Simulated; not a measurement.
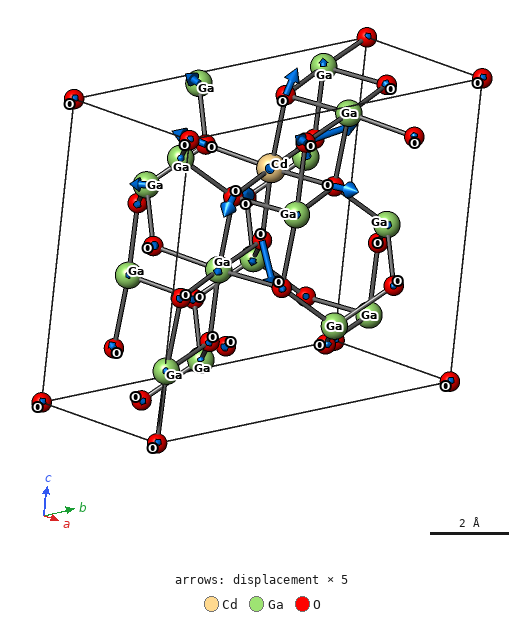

A relaxation of a defect cell of composition CdGa$_{15}$O$_{24}$. The starting structure is drawn; blue arrows show the displacements, 5 times their true length.

Style: ball-and-stick. Shown: the cell of the calculation (origin shifted), slightly off an axis.

Method: DFT PBE, scalar-relativistic, plane waves, PAW. Settings: plane-wave cutoff 420 eV; k-point mesh 2 × 2 × 2; occupations gaussian; smearing width 0.02 eV; mesh shifted by (0.5, 0.5, 0.5); collinear spin; atoms relaxed in a fixed cell; force threshold 0.03 eV/Å; at most 40 steps.

**Describe the change and its energy.**

The energy falls by 1.591 eV per cell of the calculation in 5 geometry steps. The largest force component goes from 3.4 to 0.016 eV/Å. The atom that moves furthest is an O atom (0.27 Å roughly along [1 0 −2]). By element the largest moves are O 0.27 Å, Ga 0.11 Å, Cd 0.05 Å. The cell doesn't change. Among the contacts that change: Cd–O 2.042 → 2.269 Å, Cd–O 1.967 → 2.192 Å, Cd–O 1.971 → 2.152 Å, Cd–O 2.108 → 2.282 Å. Among the angles between lasting bonds that change: Cd–O–Ga 122.0° → 111.5°, O–Ga–O 81.0° → 89.6°, O–Ga–O 80.8° → 89.1°. The run took 3.4 min on 8 threads of Arm Neoverse V2, on a shared host, peak memory 3.7 GiB.

Limits of the set-up: the periodic images lie only 7.6 Å apart, so the values are limited by the cell's size.
